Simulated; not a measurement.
# Calculations on Al$_{16}$P$_{16}$H

Part 1: Relaxation

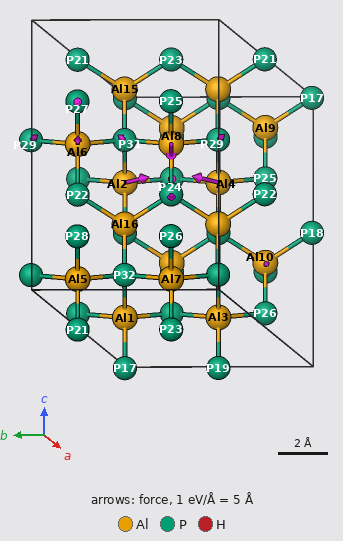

Starting geometry of a defect cell of composition Al16P16H with the computed forces as purple arrows. Style: ball-and-stick. Shown: the cell of the calculation (origin shifted), from a free direction.

Case: H interstitial, charge +0, atoms relaxed.

All numbers below come from DFT PBEsol, scalar-relativistic, plane waves, PAW.

Input
```yaml
crystal:
  lattice:
    - [3.8616872883, 6.6886385864, 0.0]
    - [3.8616872884, -6.6886385864, 0.0]
    - [0.0, 0.0, -12.6792607023]
  atoms:
    - { symbol: Al, position: [0.1666666667, 0.3333333333, 0.4999565596] }
    - { symbol: Al, position: [0.1666666667, 0.3333333333, 0.9999565596] }
    - { symbol: Al, position: [0.1666666667, 0.8333333333, 0.4999565596] }
    - { symbol: Al, position: [0.1666666667, 0.8333333333, 0.9999565596] }
    - { symbol: Al, position: [0.6666666667, 0.3333333333, 0.4999565596] }
    - { symbol: Al, position: [0.6666666667, 0.3333333333, 0.9999565596] }
    - { symbol: Al, position: [0.6666666667, 0.8333333333, 0.4999565596] }
    - { symbol: Al, position: [0.6666666667, 0.8333333333, 0.9999565596] }
    - { symbol: Al, position: [0.3333333333, 0.6666666667, 0.2499565596] }
    - { symbol: Al, position: [0.3333333333, 0.6666666667, 0.7499565596] }
    - { symbol: Al, position: [0.3333333333, 0.1666666667, 0.2499565596] }
    - { symbol: Al, position: [0.3333333333, 0.1666666667, 0.7499565596] }
    - { symbol: Al, position: [0.8333333333, 0.6666666667, 0.2499565596] }
    - { symbol: Al, position: [0.8333333333, 0.6666666667, 0.7499565596] }
    - { symbol: Al, position: [0.8333333333, 0.1666666667, 0.2499565596] }
    - { symbol: Al, position: [0.8333333333, 0.1666666667, 0.7499565596] }
    - { symbol: P, position: [0.1666666667, 0.3333333333, 0.3125434404] }
    - { symbol: P, position: [0.1666666667, 0.3333333333, 0.8125434404] }
    - { symbol: P, position: [0.1666666667, 0.8333333333, 0.3125434404] }
    - { symbol: P, position: [0.1666666667, 0.8333333333, 0.8125434404] }
    - { symbol: P, position: [0.6666666667, 0.3333333333, 0.3125434404] }
    - { symbol: P, position: [0.6666666667, 0.3333333333, 0.8125434404] }
    - { symbol: P, position: [0.6666666667, 0.8333333333, 0.3125434404] }
    - { symbol: P, position: [0.6666666667, 0.8333333333, 0.8125434404] }
    - { symbol: P, position: [0.3333333333, 0.6666666667, 0.0625434404] }
    - { symbol: P, position: [0.3333333333, 0.6666666667, 0.5625434404] }
    - { symbol: P, position: [0.3333333333, 0.1666666667, 0.0625434404] }
    - { symbol: P, position: [0.3333333333, 0.1666666667, 0.5625434404] }
    - { symbol: P, position: [0.8333333333, 0.6666666667, 0.0625434404] }
    - { symbol: P, position: [0.8333333333, 0.6666666667, 0.5625434404] }
    - { symbol: P, position: [0.8333333333, 0.1666666667, 0.0625434404] }
    - { symbol: P, position: [0.8333333333, 0.1666666667, 0.5625434404] }
    - { symbol: H, position: [-0.0036384242, -0.0076094009, 0.9110884906], spin: 1.0 }
basis:
  ecutwfc: 420
  xc_grid: 2
kpoints:
  mp_grid: { grid: [2, 2, 2], shift: [0.0, 0.0, 0.0] }
hamiltonian:
  xc: pbesol
scf:
  occupations: { method: gaussian, width: 0.02 }
output:
  forces: true
  stress: false
  eigenvalues: true
  populations: true
  write_density: true
  write_potential: true
  elf: true
  volumetric_format: npy
magnetization:
  spin_polarized: true
relax:
  adjacent_minimum: "off"
  f_tol: 0.02
  max_steps: 60
```

Command:
```bash
dft run input.yaml --threads 4 --pin off --max-ram 8192MiB --backend cpu --events-out ev --progress --plain --runs-dir out
```

**What follows when this structure is relaxed?**

It isn't relaxed: the largest force vector, on Al atoms, is 0.26 eV/Å. The final displacements have little in common with the starting forces (cosine between the two patterns 0.18). The atom that moves furthest is H33 (1.19 Å along [−1 −2 3]). By element the largest moves are H 1.19 Å, Al 0.07 Å, P 0.07 Å. The cell doesn't change. Some distances before and after: Al4–H33 2.475 → 2.031 Å, Al8–H33 2.477 → 2.039 Å, Al4–P25 2.367 → 2.390 Å, Al6–P27 2.367 → 2.349 Å. Bond angles that change, for instance: Al4–P29–Al8 109.4° → 105.2°, Al6–P29–Al13 109.6° → 112.3°, P27–Al6–P29 109.4° → 107.0°. The energy falls by 0.150 eV per cell of the calculation in 9 geometry steps. The largest force component goes from 0.26 to 0.012 eV/Å. Cost: 2.3 min on 4 threads of Intel(R) Xeon(R) Platinum 8488C (Sapphire Rapids), with other jobs on the host, peak memory 2.3 GiB.

Limits of the set-up: the k-point mesh may be coarse for a cell with partly filled bands; the periodic images lie only 7.7 Å apart, so the values are limited by the cell's size.

Part 2: Relaxation

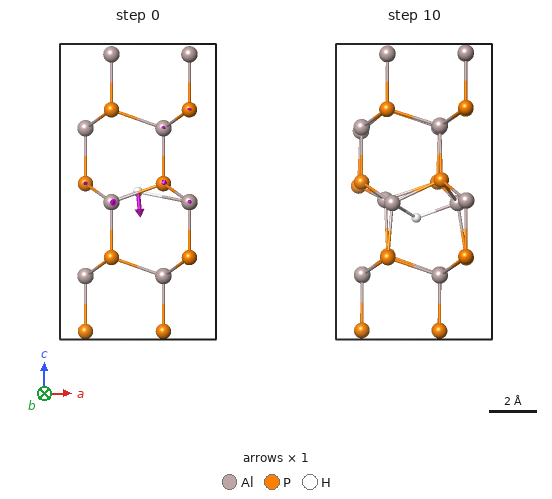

The structure of a defect cell of composition Al$_{16}$P$_{16}$H (cell charge −1) before (left) and after (right) a relaxation, at one scale. The purple arrows give the displacements, at their true length.

A ball-and-stick model of the cell of the calculation (origin shifted), seen along the b axis.

Case: H interstitial, charge -1, atoms relaxed.

Computed with DFT PBEsol, scalar-relativistic, plane waves, PAW.

Input file:
```yaml
crystal:
  lattice:
    - [3.8616872883, 6.6886385864, 0.0]
    - [3.8616872884, -6.6886385864, 0.0]
    - [0.0, 0.0, -12.6792607023]
  atoms:
    - { symbol: Al, position: [0.1666666667, 0.3333333333, 0.4999565596] }
    - { symbol: Al, position: [0.1666666667, 0.3333333333, 0.9999565596] }
    - { symbol: Al, position: [0.1666666667, 0.8333333333, 0.4999565596] }
    - { symbol: Al, position: [0.1666666667, 0.8333333333, 0.9999565596] }
    - { symbol: Al, position: [0.6666666667, 0.3333333333, 0.4999565596] }
    - { symbol: Al, position: [0.6666666667, 0.3333333333, 0.9999565596] }
    - { symbol: Al, position: [0.6666666667, 0.8333333333, 0.4999565596] }
    - { symbol: Al, position: [0.6666666667, 0.8333333333, 0.9999565596] }
    - { symbol: Al, position: [0.3333333333, 0.6666666667, 0.2499565596] }
    - { symbol: Al, position: [0.3333333333, 0.6666666667, 0.7499565596] }
    - { symbol: Al, position: [0.3333333333, 0.1666666667, 0.2499565596] }
    - { symbol: Al, position: [0.3333333333, 0.1666666667, 0.7499565596] }
    - { symbol: Al, position: [0.8333333333, 0.6666666667, 0.2499565596] }
    - { symbol: Al, position: [0.8333333333, 0.6666666667, 0.7499565596] }
    - { symbol: Al, position: [0.8333333333, 0.1666666667, 0.2499565596] }
    - { symbol: Al, position: [0.8333333333, 0.1666666667, 0.7499565596] }
    - { symbol: P, position: [0.1666666667, 0.3333333333, 0.3125434404] }
    - { symbol: P, position: [0.1666666667, 0.3333333333, 0.8125434404] }
    - { symbol: P, position: [0.1666666667, 0.8333333333, 0.3125434404] }
    - { symbol: P, position: [0.1666666667, 0.8333333333, 0.8125434404] }
    - { symbol: P, position: [0.6666666667, 0.3333333333, 0.3125434404] }
    - { symbol: P, position: [0.6666666667, 0.3333333333, 0.8125434404] }
    - { symbol: P, position: [0.6666666667, 0.8333333333, 0.3125434404] }
    - { symbol: P, position: [0.6666666667, 0.8333333333, 0.8125434404] }
    - { symbol: P, position: [0.3333333333, 0.6666666667, 0.0625434404] }
    - { symbol: P, position: [0.3333333333, 0.6666666667, 0.5625434404] }
    - { symbol: P, position: [0.3333333333, 0.1666666667, 0.0625434404] }
    - { symbol: P, position: [0.3333333333, 0.1666666667, 0.5625434404] }
    - { symbol: P, position: [0.8333333333, 0.6666666667, 0.0625434404] }
    - { symbol: P, position: [0.8333333333, 0.6666666667, 0.5625434404] }
    - { symbol: P, position: [0.8333333333, 0.1666666667, 0.0625434404] }
    - { symbol: P, position: [0.8333333333, 0.1666666667, 0.5625434404] }
    - { symbol: H, position: [0.0034202392, -0.0133116675, 0.7850987556] }
total_charge: -1
basis:
  ecutwfc: 420
  xc_grid: 2
kpoints:
  mp_grid: { grid: [2, 2, 2], shift: [0.0, 0.0, 0.0] }
hamiltonian:
  xc: pbesol
scf:
  occupations: { method: gaussian, width: 0.02 }
output:
  forces: true
  stress: false
  eigenvalues: true
  write_density: true
  write_potential: true
  elf: true
  volumetric_format: npy
relax:
  adjacent_minimum: "off"
  f_tol: 0.02
  max_steps: 60
```

Launched with:
```bash
dft run input.yaml --threads 4 --pin off --max-ram 8192MiB --backend cpu --events-out ev --progress --plain --runs-dir out
```

Summarise the run.

Answer. The largest move is that of H33, 1.13 Å along [1 0 −3]. By element the largest moves are H 1.13 Å, Al 0.34 Å, P 0.27 Å. The lattice vectors keep their values. Near-neighbour distances that change, for instance: Al16–H33 2.384 → 2.767 Å, Al12–H33 2.254 → 1.891 Å, Al14–H33 2.188 → 1.889 Å, Al12–P22 2.367 → 2.557 Å. Among the angles between lasting bonds that change: Al12–P20–Al14 109.4° → 86.8°, Al12–P22–Al14 109.4° → 122.4°, P22–Al12–P28 109.6° → 97.7°. Over 9 accepted moves (10 points after the start) the energy falls by 1.316 eV per cell of the calculation. Largest force component: 0.69 eV/Å at the start, 0.015 eV/Å at the end. 1 step only repeated the SCF at the same geometry. The run took 74 s on 4 threads of Intel(R) Xeon(R) Platinum 8488C (Sapphire Rapids) (shared host), peak memory 2 GiB.

Limits of the set-up: the periodic images lie only 7.7 Å apart, so the values are limited by the cell's size; the cell is charged, on a uniform background, and energies carry no finite-size correction.

Part 3: Path

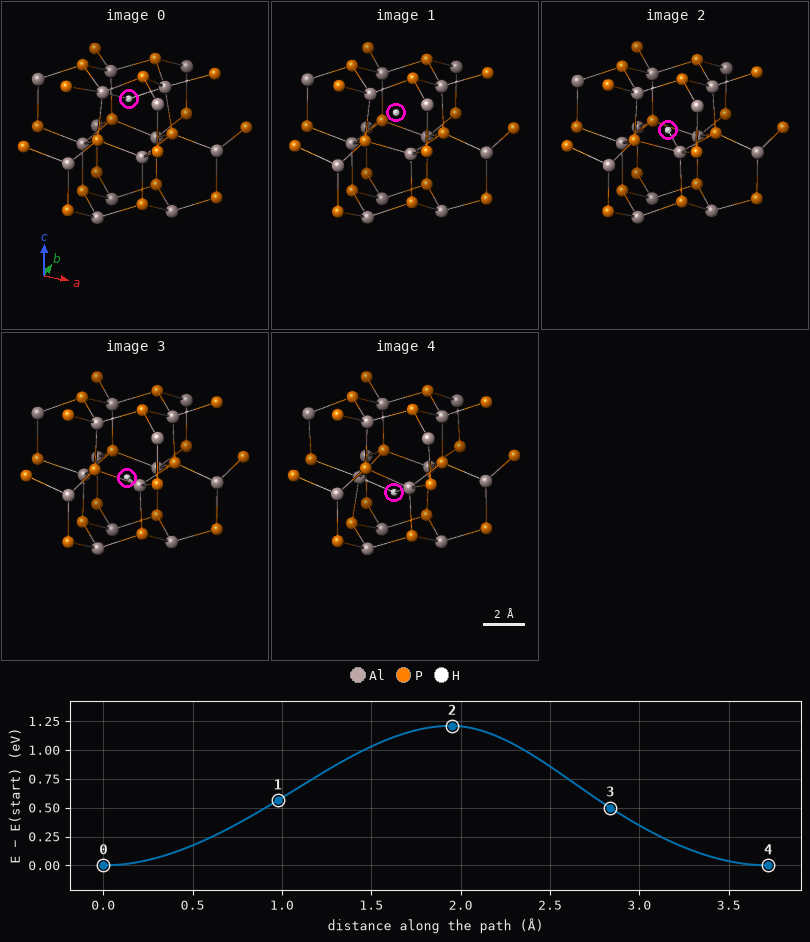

A search for the minimum-energy path of a defect cell of composition Al16P16H (cell charge −1) (33 atoms in the cell) by the nudged elastic band. Images are numbered from 0 (start) to 4 (end). A ball-and-stick model of the atoms within 5.8 Å of the middle of the path, seen slightly off an axis. The moving atom is ringed, with any periodic copies. Bonds to atoms that aren't drawn are left out.

These are results of DFT PBEsol, scalar-relativistic, plane waves, PAW, not measurements. Set-up: plane-wave cutoff 420 eV; k-point mesh 2 × 2 × 2; Gaussian smearing 0.02 eV; 3 movable images; climbing image.

**What happens along the path, and what is the barrier?**

The two ends have the same energy, and the highest point, image 2, lies 1.21 eV above the start. The H atom travels furthest, 3.18 Å from end to end, along −c, on a path that bends up to 0.13 Å away from the straight line. At the highest image its nearest neighbour (Al) is 1.86 Å away, against 1.89 Å at the start, and the surrounding atoms stand up to 0.27 Å off the mean of their end positions. The band converged in 16 iterations. The largest component of the band force went from 0.74 to 0.027 eV/Å. The climbing image converged on the top of the path. Its curvatures weren't checked.

Limits of the set-up: the periodic images lie only 7.7 Å apart, so the values are limited by the cell's size; the cell is charged, on a uniform background, and energies carry no finite-size correction.
